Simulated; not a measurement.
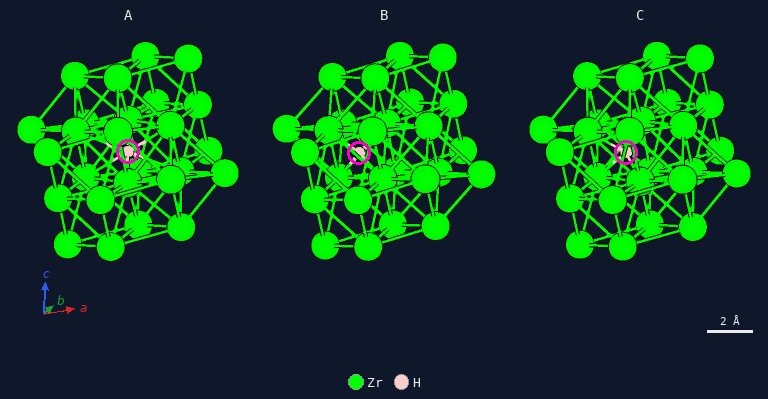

3 geometries from a converged minimum-energy path of a defect cell of composition Zr$_{18}$H (19 atoms in the cell), shuffled. Style: ball-and-stick. Shown: the atoms within 5.3 Å of the middle of the path, slightly off an axis. The moving atom is ringed, with any periodic copies. Bonds to atoms that aren't drawn are left out.

These are results of DFT PBE, scalar-relativistic, plane waves, PAW, not measurements. Settings: plane-wave cutoff 420 eV; k-point mesh 3 × 3 × 3; Gaussian smearing 0.1 eV; 3 movable images; climbing image.

> One of them is the converged climbing image. Which?

A. In order along the path, whose images run from 0 to 4: A (image 2, +0.92 eV), C (image 3, +0.36 eV), B (image 4, 0.00 eV). The H atom travels furthest, 2.28 Å from end to end, roughly along −a, on a straight line. At the highest image its nearest neighbour (Zr) is 1.88 Å away, against 2.01 Å at the start, and the surrounding atoms stand up to 0.25 Å off the mean of their end positions.

Limits of the set-up: the periodic images lie only 7.6 Å apart, so the values are limited by the cell's size.

Time and hardware: the PBE path search behind this (19 atoms in its input) took 2.2 min of wall time on 4 threads of AMD EPYC 9R45 (Zen 5), with a peak memory of 3.3 GiB. Launch command: `dft run input.yaml --threads 4 --pin off --max-ram 8192MiB --backend cpu --events-out ev --progress --plain --runs-dir out`. The host was shared, so the time is rough. The program was a development build.
